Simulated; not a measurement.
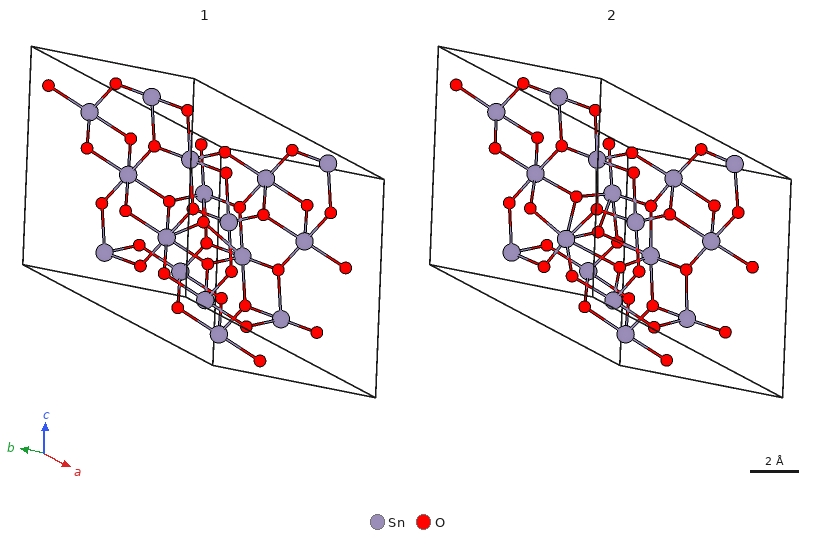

Two geometries of a defect cell of composition Sn16O33, drawn at one scale. One is the start of a relaxation, the other its converged end. The picture is a ball-and-stick view of the cell of the calculation (origin shifted), seen from a free direction.

These are results of an electronic-structure code, DFT PBE, scalar-relativistic, plane waves, PAW, not measurements. (plane-wave cutoff 420 eV; k-point mesh 2 × 2 × 2; occupations gaussian; smearing width 0.01 eV; mesh shifted by (0.5, 0.5, 0.5); no spin polarisation; atoms relaxed in a fixed cell; force threshold 0.025 eV/Å; at most 45 steps)

Question: Which of the two is the end point?

Answer: Structure 2 is the relaxed one. Case: O interstitial, charge +0, atoms relaxed at the host's cell. The largest move is that of an O atom, 0.71 Å along [−1 1 −2]. By element the largest moves are O 0.71 Å, Sn 0.47 Å. The cell doesn't change. Near-neighbour distances that change, for instance: O–O 1.822 → 2.565 Å, O–Sn 2.089 → 2.655 Å, O–Sn 2.450 → 2.590 Å, O–Sn 2.089 → 1.968 Å. Bond angles that change, for instance: O–Sn–O 111.8° → 82.9°, O–Sn–O 101.6° → 125.7°, Sn–O–Sn 129.2° → 114.2°. The energy falls by 3.633 eV per cell of the calculation in 7 accepted moves (8 points after the start). The largest force component goes from 6.2 to 0.01 eV/Å. 1 step only repeated the SCF at the same geometry. Cost: 3.1 min on 4 threads of Intel(R) Xeon(R) 6975P-C (Granite Rapids), with other jobs on the host, peak memory 3.1 GiB.
